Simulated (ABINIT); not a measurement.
**AlRu: positron calculation (part 1 of 2)**

- system: AlRu (Pm-3m, 2 atoms in the cell)
- method: Kohn-Sham DFT of a periodic cell, LDA-Teter, JTH PAW LDA v2.0, no spin polarisation (ABINIT 10.8.3)

The structure derives from an entry of the Crystallography Open Database.

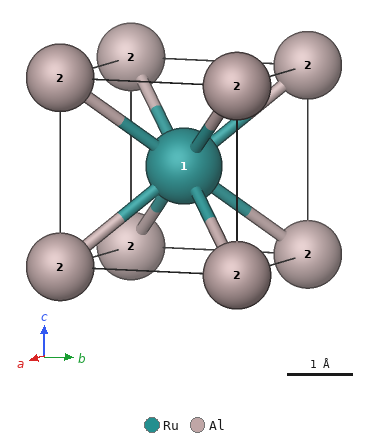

Figure 1. The input geometry (ball-and-stick view of the cell of the calculation, seen slightly off an axis; atoms are numbered from 1 in the order of the input). An atom can appear more than once, as a periodic image. Near neighbours in the periodic cell (some may lie outside the picture): Ru has 8 Al at 2.56 Å; Al has 8 Ru at 2.56 Å.

### Input
```
ndtset 2

pp_dirpath "./"
pseudos "Ru.LDA_PW-JTH.xml, Al.LDA_PW-JTH.xml"

structure "poscar:POSCAR"
natom 2
chkprim 0
chksymtnons 0
tolsym 1.0e-6

ecut 408.170794 eV
pawecutdg 30.0
ecutsm 0.5

ixc 1

nstep 80
nnsclo 2

iomode 3
prteig 0
prtebands 0
prtwf 0

kptopt1 1
ngkpt1 6 6 6
nshiftk1 1
shiftk1 0.0 0.0 0.0
nband1 14
occopt1 3
tsmear1 0.00734986
tolvrs1 1.0e-10
prtden1 1

positron2 1
ixcpositron2 11
getden2 1
kptopt2 0
nkpt2 1
kpt2 0.0 0.0 0.0
nband2 1
occopt2 2
occ2 1.0
posocc2 1.0
toldfe2 1.0e-7
nline2 10
nnsclo2 2
optforces2 0
optstress2 0
prtden2 0
```

### File POSCAR
```
AlRu
1.0
    2.9549660900      0.0000000000      0.0000000000
    0.0000000000      2.9549660900      0.0000000000
    0.0000000000      0.0000000000      2.9549660900
Ru Al
1 1
Direct
    0.5000000000      0.5000000000      0.5000000000  Ru
    0.0000000000      0.0000000000      0.0000000000  Al
```

Machine: 1 thread of Arm Neoverse V1, 24 GiB of memory available, shared host.

Command:
```bash
abinit run.abi > log 2>&1
```

### What the program printed
```
.Version 10.8.3 of ABINIT
 DATASET    1 : space group Pm -3 m (#221); Bravais cP (primitive cubic)
================================================================================
 Values of the parameters that define the memory need for DATASET  1.
     intxc =       0    ionmov =       0      iscf =      17    lmnmax =      18
     lnmax =       6     mgfft =      20  mpssoang =       3    mqgrid =    3001
     natom =       2  nloc_mem =       2    nspden =       1   nspinor =       1
    nsppol =       1      nsym =      48    n1xccc =       1    ntypat =       2
    occopt =       3   xclevel =       1
       mpw =         493          nfft =        8000          nkpt =          20
 PAW method is used; the additional fine FFT grid is defined by:
   mgfftf=        30    nfftf =     27000
================================================================================
================================================================================

 DATASET    2 : space group Pm -3 m (#221); Bravais cP (primitive cubic)
================================================================================
 Values of the parameters that define the memory need for DATASET  2.
     intxc =       0    ionmov =       0      iscf =      17    lmnmax =      18
     lnmax =       6     mgfft =      20  mpssoang =       3    mqgrid =    3001
     natom =       2  nloc_mem =       2    nspden =       1   nspinor =       1
    nsppol =       1      nsym =      48    n1xccc =       1    ntypat =       2
    occopt =       2   xclevel =       1
       mpw =         231          nfft =        8000          nkpt =           1
 PAW method is used; the additional fine FFT grid is defined by:
   mgfftf=        30    nfftf =     27000
================================================================================
================================================================================

--------------------------------------------------------------------------------
------------- Echo of variables that govern the present computation ------------
--------------------------------------------------------------------------------
 -outvars: echo values of preprocessed input variables --------
            acell      1.0000000000E+00  1.0000000000E+00  1.0000000000E+00 Bohr
              amu      1.01070000E+02  2.69815390E+01
          chkprim           0
      chksymtnons           0
             ecut      1.50000000E+01 Hartree
           ecutsm      5.00000000E-01 Hartree
           getden1          0
           getden2          1
      ixcpositron1          1
      ixcpositron2         11
           jdtset        1    2
           kptopt1          1
           kptopt2          0
         kptrlatt        6    0    0      0    6    0      0    0    6
          kptrlen1     3.35044597E+01
          kptrlen2     3.00000000E+01
            natom           2
            nband1         14
            nband2          1
           ndtset           2
            ngfft          20      20      20
          ngfftdg          30      30      30
             nkpt1         20
             nkpt2          1
            nline1          4
            nline2         10
           nnsclo           2
            nstep          80
             nsym          48
           ntypat           2
           occopt1          3
           occopt2          2
        optforces1          2
        optforces2          0
        optstress1          1
        optstress2          0
        pawecutdg      3.00000000E+01 Hartree
         positron1          0
         positron2          1
           prtden1          1
           prtden2          0
        prtebands           0
           prteig           0
            prtwf           0
            rprim      5.5840766214E+00  0.0000000000E+00  0.0000000000E+00
                       0.0000000000E+00  5.5840766214E+00  0.0000000000E+00
                       0.0000000000E+00  0.0000000000E+00  5.5840766214E+00
           shiftk1     0.00000000E+00  0.00000000E+00  0.00000000E+00
           shiftk2     5.00000000E-01  5.00000000E-01  5.00000000E-01
          spgroup         221
           toldfe1     0.00000000E+00 Hartree
           toldfe2     1.00000000E-07 Hartree
           tolsym      1.00000000E-06
           tolvrs1     1.00000000E-10
           tolvrs2     0.00000000E+00
           tsmear1     7.34986000E-03 Hartree
           tsmear2     1.00000000E-02 Hartree
            typat      1  2
           useylm           1
           xangst      1.4774830450E+00  1.4774830450E+00  1.4774830450E+00
                       0.0000000000E+00  0.0000000000E+00  0.0000000000E+00
            xcart      2.7920383107E+00  2.7920383107E+00  2.7920383107E+00
                       0.0000000000E+00  0.0000000000E+00  0.0000000000E+00
             xred      5.0000000000E-01  5.0000000000E-01  5.0000000000E-01
                       0.0000000000E+00  0.0000000000E+00  0.0000000000E+00
            znucl       44.00000   13.00000

================================================================================

 chkinp: Checking input parameters for consistency, jdtset=   1.

 chkinp: Checking input parameters for consistency, jdtset=   2.

================================================================================
== DATASET  1 ==================================================================

--- !DatasetInfo
iteration_state: {dtset: 1, }
dimensions: {natom: 2, nkpt: 20, mband: 14, nsppol: 1, nspinor: 1, nspden: 1, mpw: 493, }
cutoff_energies: {ecut:  15.0, pawecutdg:  30.0, }
electrons: {nelect:   1.90000000E+01, charge:   0.00000000E+00, occopt:   3.00000000E+00, tsmear:   7.34986000E-03, }
meta: {optdriver: 0, ionmov: 0, optcell: 0, iscf: 17, paral_kgb: 0, }
...

 Exchange-correlation functional for the present dataset will be:
  LDA: new Teter (4/93) with spin-polarized option - ixc=1
  S. Goedecker, M. Teter, J. Huetter, PRB 54, 1703 (1996)

 Real(R)+Recip(G) space primitive vectors, cartesian coordinates (Bohr,Bohr^-1):
 R(1)=  5.5840766  0.0000000  0.0000000  G(1)=  0.1790806  0.0000000  0.0000000
 R(2)=  0.0000000  5.5840766  0.0000000  G(2)=  0.0000000  0.1790806  0.0000000
 R(3)=  0.0000000  0.0000000  5.5840766  G(3)=  0.0000000  0.0000000  0.1790806
 Unit cell volume ucvol=  1.7412218E+02 bohr^3
 Angles (23,13,12)=  9.00000000E+01  9.00000000E+01  9.00000000E+01 degrees

 Coarse grid specifications (used for wave-functions):

 getcut: wavevector=  0.0000  0.0000  0.0000  ngfft=  20  20  20
         ecut(hartree)=     15.000   => boxcut(ratio)=   2.05432

 Fine grid specifications (used for densities):

 getcut: wavevector=  0.0000  0.0000  0.0000  ngfft=  30  30  30
         ecut(hartree)=     30.000   => boxcut(ratio)=   2.17893

--- Pseudopotential description ------------------------------------------------
- pspini: atom type   1  psp file is ./Ru.LDA_PW-JTH.xml
 Pseudopotential format is: paw10
 basis_size (lnmax)=  6 (lmn_size= 18), orbitals=   0   0   1   1   2   2
 Spheres core radius: rc_sph= 2.21046734
 Shapefunction is SIN type: shapef(r)=[sin(pi*r/rshp)/(pi*r/rshp)]**2
 Radius for shape functions =  2.00219127
 Compensation charge density is not taken into account in XC energy/potential

- pspini: atom type   2  psp file is ./Al.LDA_PW-JTH.xml
 Pseudopotential format is: paw10
 basis_size (lnmax)=  4 (lmn_size=  8), orbitals=   0   0   1   1
 Spheres core radius: rc_sph= 1.90363307
 Shapefunction is SIN type: shapef(r)=[sin(pi*r/rshp)/(pi*r/rshp)]**2
 Radius for shape functions =  1.60786206
 Compensation charge density is not taken into account in XC energy/potential

   5.10628826E+02                                ecore*ucvol(ha*bohr**3)
--------------------------------------------------------------------------------

================================================================================

--- !BeginCycle
iteration_state: {dtset: 1, }
solver: {iscf: 17, nstep: 80, nline: 4, wfoptalg: 10, }
tolerances: {tolvrs: 1.00E-10, }
...

     iter   Etot(hartree)      deltaE(h)  residm     nres2
 ETOT  1  -97.464841097016    -9.746E+01 1.008E+01 5.261E+00
 ETOT  2  -98.127477694948    -6.626E-01 7.991E-02 1.932E+00
 ETOT  3  -98.116337618636     1.114E-02 6.345E-03 2.632E-01
 ETOT  4  -98.115175158513     1.162E-03 3.157E-03 5.916E-02
 ETOT  5  -98.114758665124     4.165E-04 6.061E-04 1.414E-03
 ETOT  6  -98.114748334980     1.033E-05 1.833E-04 3.151E-05
 ETOT  7  -98.114748001673     3.333E-07 4.897E-05 6.608E-07
 ETOT  8  -98.114747997493     4.181E-09 1.344E-05 6.194E-09
 ETOT  9  -98.114747997424     6.871E-11 3.680E-06 1.233E-10
 ETOT 10  -98.114747997423     7.105E-13 1.012E-06 3.236E-13

 At SCF step   10       nres2   =  3.24E-13 < tolvrs=  1.00E-10 =>converged.

 Cartesian components of stress tensor (hartree/bohr^3)
  sigma(1 1)= -2.13553948E-05  sigma(3 2)=  0.00000000E+00
  sigma(2 2)= -2.13553948E-05  sigma(3 1)=  0.00000000E+00
  sigma(3 3)= -2.13553948E-05  sigma(2 1)=  0.00000000E+00

--- !ResultsGS
iteration_state: {dtset: 1, }
comment   : Summary of ground state results
lattice_vectors:
- [  5.5840766,   0.0000000,   0.0000000, ]
- [  0.0000000,   5.5840766,   0.0000000, ]
- [  0.0000000,   0.0000000,   5.5840766, ]
lattice_lengths: [   5.58408,    5.58408,    5.58408, ]
lattice_angles: [ 90.000,  90.000,  90.000, ] # degrees, (23, 13, 12)
lattice_volume:   1.7412218E+02
convergence: {deltae:  7.105E-13, res2:  3.236E-13, residm:  1.012E-06, diffor: null, }
etotal    :  -9.81147480E+01
entropy   :   0.00000000E+00
fermie    :   4.63255009E-01
cartesian_stress_tensor: # hartree/bohr^3
- [ -2.13553948E-05,   0.00000000E+00,   0.00000000E+00, ]
- [  0.00000000E+00,  -2.13553948E-05,   0.00000000E+00, ]
- [  0.00000000E+00,   0.00000000E+00,  -2.13553948E-05, ]
pressure_GPa:   6.2830E-01
xred      :
- [  5.0000E-01,   5.0000E-01,   5.0000E-01, Ru]
- [  0.0000E+00,   0.0000E+00,   0.0000E+00, Al]
cartesian_forces: # hartree/bohr
- [ -0.00000000E+00,  -0.00000000E+00,  -0.00000000E+00, ]
- [ -0.00000000E+00,  -0.00000000E+00,  -0.00000000E+00, ]
force_length_stats: {min:   0.00000000E+00, max:   0.00000000E+00, mean:   0.00000000E+00, }
...

 Integrated electronic density in atomic spheres:
 ------------------------------------------------
 Atom  Sphere_radius  Integrated_density
    1        2.21047         13.88135824
    2        1.90363          0.85605981

================================================================================

 ----iterations are completed or convergence reached----
```
